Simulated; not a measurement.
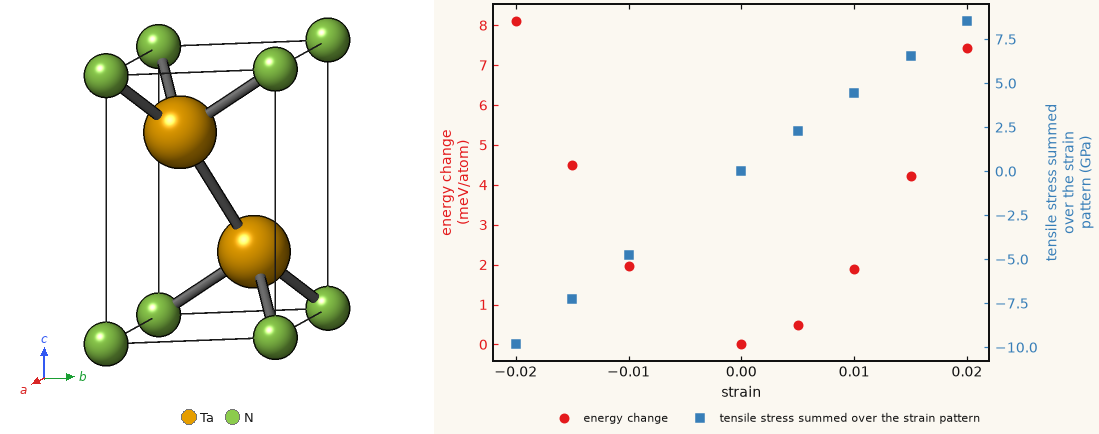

The picture above shows the energy change and tensile stress summed over the strain pattern against strain for Ta₂N, space group P-3m1 (No. 164). The cell is drawn beside the plot.

Starting cell:
```yaml
crystal:
  lattice:
    - [3.10114, 0.00000, 0.00000]
    - [-1.55057, 2.68567, 0.00000]
    - [0.00000, 0.00000, 4.88189]
  atoms:
    - { symbol: Ta, position: [0.66667, 0.33333, 0.74491] }
    - { symbol: Ta, position: [0.33333, 0.66667, 0.25509] }
    - { symbol: N, position: [0.00000, 0.00000, 0.00000] }
```

Computed with an electronic-structure code: homogeneous strain of a crystal along one Voigt pattern with engineering shear, fractional coordinates fixed, by plane-wave density functional theory with PAW datasets, free energies less that of the undisturbed cell; scalar-relativistic. Level: PBE, no spin polarisation.

- wave cutoff: 420 eV
- k mesh: 18×18×10
- occupations: Gaussian
- smearing width: 0.15 eV
- k shift: (0, 0, 0) (mesh steps)
- start: relaxed
- strain pattern: (0, 1, 0, 0, 0, 0) (xx yy zz yz xz xy with engineering shear)

Q: Does the undistorted structure sit at the bottom of the curve?

A: Yes: the energy rises on both sides of the starting structure, which is therefore a minimum along this path.

Q: How does the tensile stress summed over the strain pattern vary with strain?

A: It rises from −9.8 GPa at strain −0.020 to 8.6 GPa at 0.020, and changes sign near 0.000.

Q: Which elastic constant follows from the slope of the stress, and how large is it?

A: The slope of stress against strain at the start, which at zero pressure is the clamped-ion constant C22, is 459 GPa.

Q: What does the calculation give for the second derivative of tensile stress?

A: −3240 GPa.

Q: What does the calculation give for the tensile stress at start?

A: 0.009 GPa.

Note: no spin polarisation, a magnetic state may lie lower.

Timing: 8 of the runs behind this (PBE single point; inputs of 3 atoms) took 15 to 48 s of wall time each (median 37 s), on one thread of Intel Xeon Platinum 8259CL (Skylake/Cascade Lake). Launch command: `dft run input.yaml --threads 1 --pin off --max-ram 2560MiB --backend cpu --events-out ev --progress --plain --runs-dir out`. The hosts were shared with other jobs. The program was a development build.
